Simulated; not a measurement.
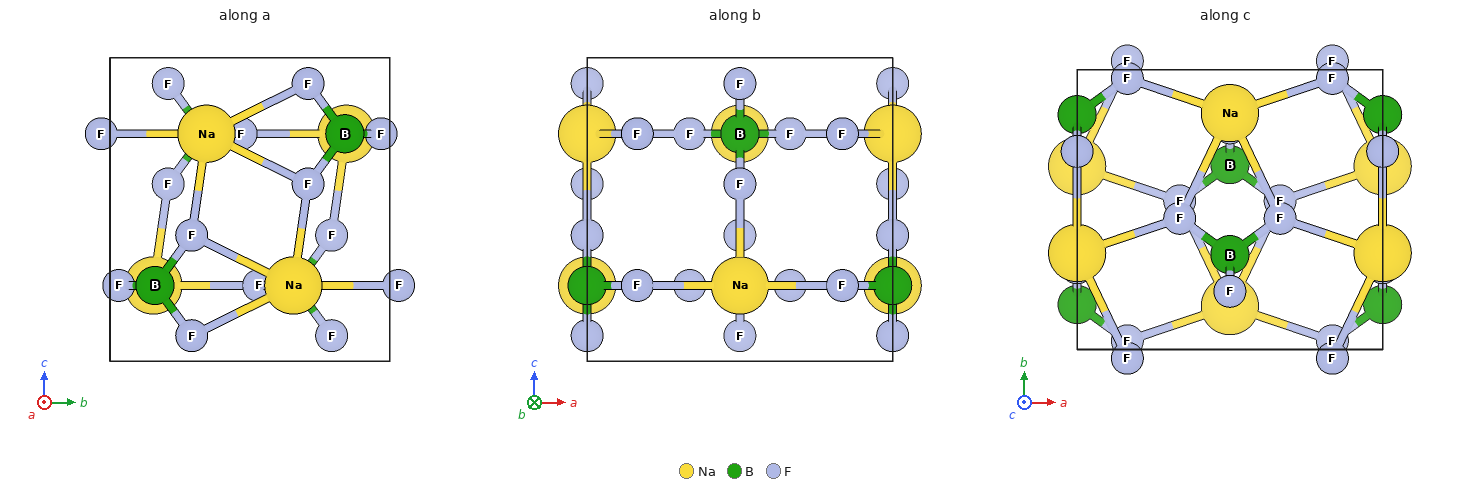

An orthographic ball-and-stick view of the structure, along the a axis, along the b axis and along the c axis. One conventional unit cell is framed, with atoms on its boundary repeated.

Cell dimensions are a = 6.84 Å, b = 6.26 Å, c = 6.79 Å, α = 90.00°, β = 90.00°, γ = 90.00°.

> Formula?

NaBF4. The cell holds 4 Na, 4 B, 16 F, counting shared atoms by their share.

> What are the crystal system and the lattice centring?

Base-centred orthorhombic.

> How far does the bonding extend?

With all bonds counted the structure is a three-dimensional framework. Leaving out the bonds to Na, what remains is separate BF4 groups.

Starting structure: a structure as deposited in the Crystallography Open Database. Earlier steps of the study may have refined or changed the cell and positions. It went into a calculation with the program.

At this level of theory the cell isn't at rest (compressed, at 5 GPa and force components up to 0.8 eV/Å), so its distances can differ from those at equilibrium, the more so the softer the solid.

Cost: the run behind this (12 atoms in its input) needed 12 s on one thread of Arm Neoverse V1. Command: `dft run input.yaml --threads 1 --pin off --max-ram 2560MiB --backend cpu --events-out ev --progress --plain --runs-dir out`. The host was shared with other jobs. The program was a development build.
